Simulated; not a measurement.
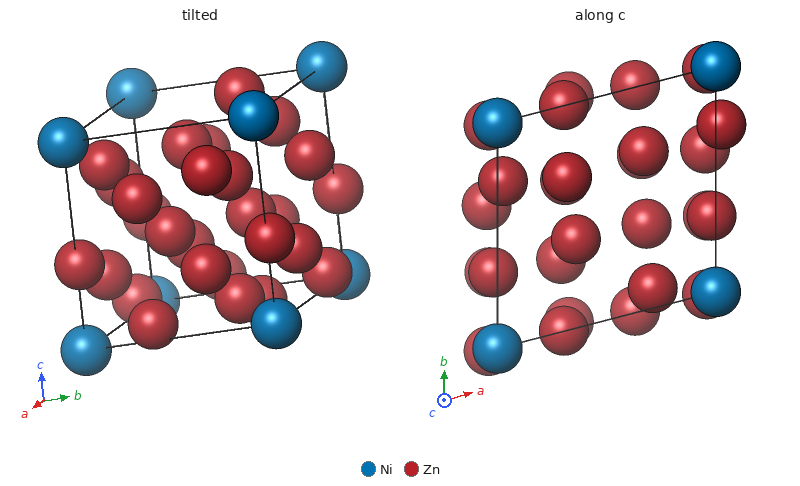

Drawn in the spheres-only manner and seen slightly off an axis and along the c axis. The parallelepiped is the simulation cell.

The formula is Zn16Ni. No point symmetry survives, so the space group is P1. The cell comprises 1 formula unit: 16 Zn, 1 Ni.

The initial geometry was a structure as deposited in the Crystallography Open Database, repeated into a supercell with a point defect put in. The atoms were relaxed in a fixed cell with DFT PBE, scalar-relativistic, plane waves, PAW.

The PBE relaxation behind this took 5.7 min of wall time on 4 threads of Intel Xeon Platinum 8488C (Sapphire Rapids). Shared host; development build.
